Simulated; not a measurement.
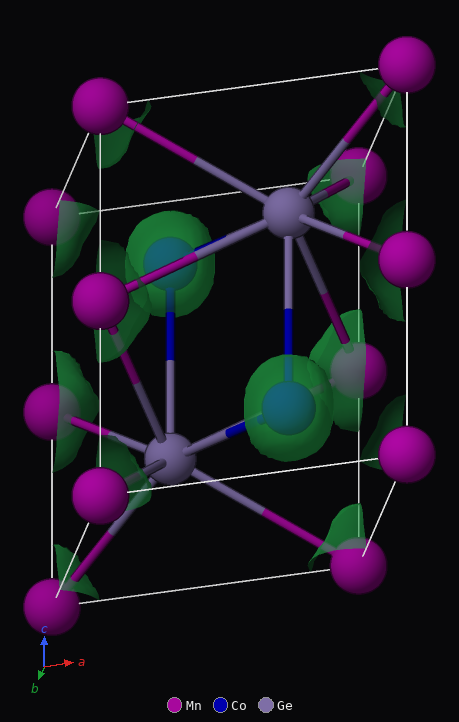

Figure. MnCoGe. Density of the Kohn–Sham states from −0.25 to +0.25 eV about the Fermi level (the states at the Fermi level), scaled to one electron a cell: green surface at 0.05 1/Å³, in the conventional cell seen at an oblique angle.

Space group P6_3/mmc; spin-polarised. Net moment 6.2 μB in the 6-atom cell of the calculation; not all magnetic orders were tried. The cell comes from a database of computed structures, not from a measurement.

Method: DFT PBE, scalar-relativistic, plane waves, PAW.

In a PAW calculation such maps are meaningful between the atoms, not at the nuclei.

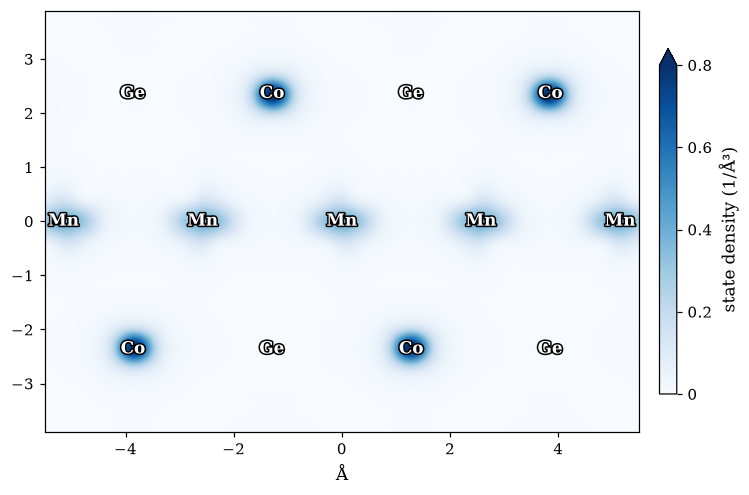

The same field as a map on the (110) plane of the conventional cell.

Question: Which atoms and orbitals make up these states?

Answer: Löwdin projections on the PAW files' atomic orbitals give Co 3d (45 %) and Mn 3d (45 %).
In space (atomic cells sized by Bader volumes) the density divides as Co about 50 %, Mn about 45 % and Ge about 10 %.
Its net spin polarisation is −11 % (up less down).
Little of the density lies between the atoms' surroundings.

Run time: 54 s on 2 threads of Arm Neoverse N1, with other jobs on the host, peak memory 0.75 GiB.
